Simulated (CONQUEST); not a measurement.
# Energy of CaH2O2 along an even scaling of the cell

System: CaH2O2 (P-3m1, 10 atoms in the cell).
Method: Kohn-Sham DFT of a periodic cell, PBEsol, PseudoDojo NC PBEsol, no spin polarisation (CONQUEST 1.3).

The 7 runs differ only in the geometry, by an even scaling of the cell at fixed fractional positions. The structure derives from an entry of the Crystallography Open Database.

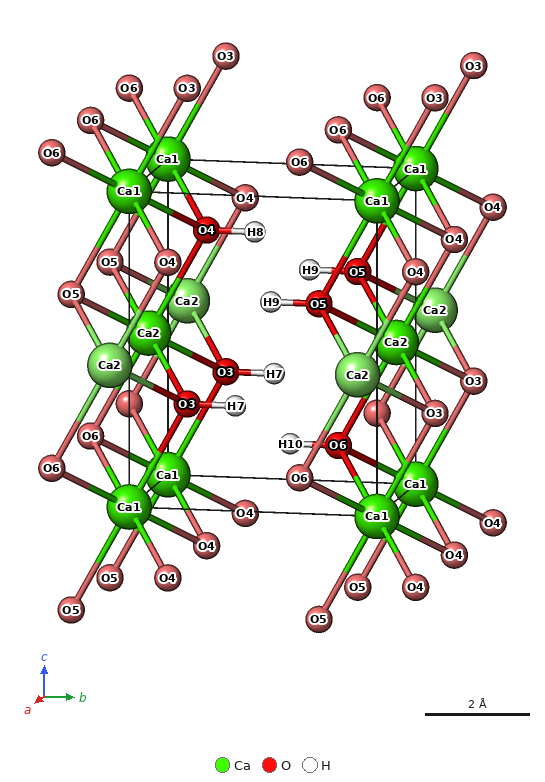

Figure 1. The structure of run 4 (ball-and-stick view of the cell of the calculation, seen slightly off an axis; neighbours outside the cell are drawn fainter; atoms are numbered from 1 in the order of the input). An atom can appear more than once, as a periodic image.

## Input of run 4
```
IO.Title CaH2O2
IO.Coordinates coords.dat
IO.FractionalAtomicCoords T
IO.Iprint 2
IO.Iprint_init 1
General.NumberOfSpecies 3
General.PseudopotentialType hamann
AtomMove.TypeOfRun static
AtomMove.FullStress T
Grid.PointsAlongX 40
Grid.PointsAlongY 60
Grid.PointsAlongZ 72
DM.SolutionMethod diagon
Diag.MPMesh T
Diag.GammaCentred T
Diag.MPMeshX 8
Diag.MPMeshY 6
Diag.MPMeshZ 5
Diag.kT 0.00183747
minE.SCTolerance 1e-6
SC.MaxIters 100
IO.AtomChargeOutput T
%block ChemicalSpeciesLabel
1 40.080 Ca
2 16.000 O
3 1.010 H
%endblock
```

Command:
```bash
OMP_NUM_THREADS=1 Conquest
```

Lattice vectors (Å) and fractional positions of run 4:
```
   3.589000    0.000000    0.000000
   0.000000    4.911000    0.000000
   0.000000    0.000000    6.216330
Ca  0.000000  0.000000  0.000000
Ca  0.500000  0.000000  0.500000
O   0.000000  0.234100  0.333333
O   0.500000  0.234100  0.833333
O   0.000000  0.765900  0.666667
O   0.500000  0.765900  0.166667
H   0.000000  0.428500  0.333333
H   0.500000  0.428500  0.833333
H   0.000000  0.571500  0.666667
H   0.500000  0.571500  0.166667
```

Run 2 has the same physical settings and fractional positions; its lattice vectors (Å) are:
```
   3.540494    0.000000    0.000000
   0.000000    4.844627    0.000000
   0.000000    0.000000    6.132316
```

## Results, with one run withheld

| run | volume per atom (Å³) | free energy per atom, from the lowest run given (meV) | pressure (GPa) | gap on the mesh (eV) |
| --- | --- | --- | --- | --- |
| 1 | 10.299 | 16.69 | 7.39 | 4.33 |
| 2 | 10.518 | ? | ? | ? |
| 3 | 10.738 | 2.78 | 2.91 | 4.17 |
| 4 | 10.957 | 0.12 | 0.99 | 4.10 |
| 5 | 11.176 | 0.00 | −0.78 | 4.02 |
| 6 | 11.395 | 2.17 | −2.36 | 3.95 |
| 7 | 11.614 | 6.37 | −3.77 | 3.88 |

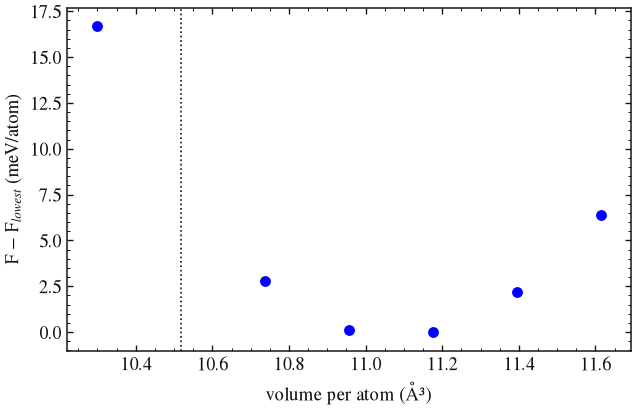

Figure 2. Free energy per atom of the runs given; the dotted line marks run 2.

What should run 2 give?

A cubic polynomial in V^(−2/3) (the Birch–Murnaghan form), fitted to the 6 runs given, misses them by at most 0.01 meV per atom. With x = V^(−2/3) − 0.20199 Å⁻², it reads F = −0.13793 + 253.86 x + 1.6899e+05 x² − 28359 x³ (meV per atom). At run 2 it gives 8.21 meV per atom, and the run itself gives 8.16. The slope of the fit gives a pressure −dF/dV of 5.05 GPa there, and the run prints 5.06 GPa. The fit has its minimum at 11.077 Å³ per atom, where V d²F/dV² gives 88 GPa. Cell shape and fractional positions are held, so this is the stiffness under even scaling; the relaxed bulk modulus wasn't computed and can be far lower in a crystal of layers, chains or molecules like this one. The gap on the mesh goes, without turning, from 4.33 eV in run 1 to 3.88 eV in run 7; run 2 has 4.25 eV. These are gaps of this functional on this mesh, which can miss the band edges; they aren't the measured gap.

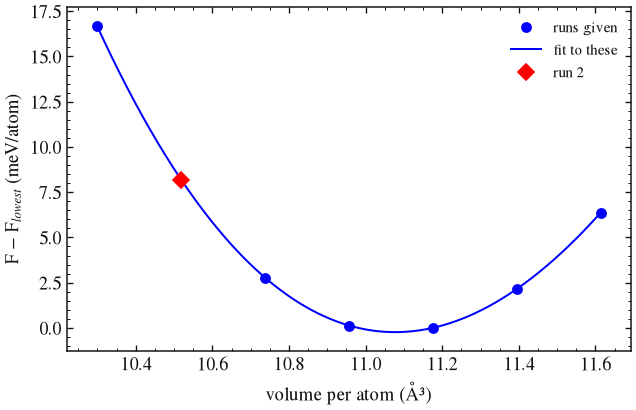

Figure 3. The fit and the withheld run.

## Some lines of the output (run 2)
```
[...]
      Using Fermi-Dirac smearing
          DFT Total Energy                 :      -145.507505316588606 Ha
          DFT Total Energy                 :      -145.763644032958325 Ha
          DFT Total Energy                 :      -145.848777207026501 Ha
          DFT Total Energy                 :      -145.848622099761258 Ha
          DFT Total Energy                 :      -145.848913650364437 Ha
          DFT Total Energy                 :      -145.848915888728015 Ha
          DFT Total Energy                 :      -145.848916155621282 Ha
      |* DFT total energy        =      -145.848916155621282 Ha
    force: Average pressure:      5.05962162 GPa
```

Notes: With a small basis of atomic orbitals these values can differ much from converged plane-wave results.

Time and hardware: 7 timed runs behind this (PBEsol equation of state) took 7.6 to 11 min of wall time each (median 8.3 min), on one thread of Intel Xeon at 2.5 GHz (Skylake/Cascade Lake). The hosts were shared, so the times are rough.
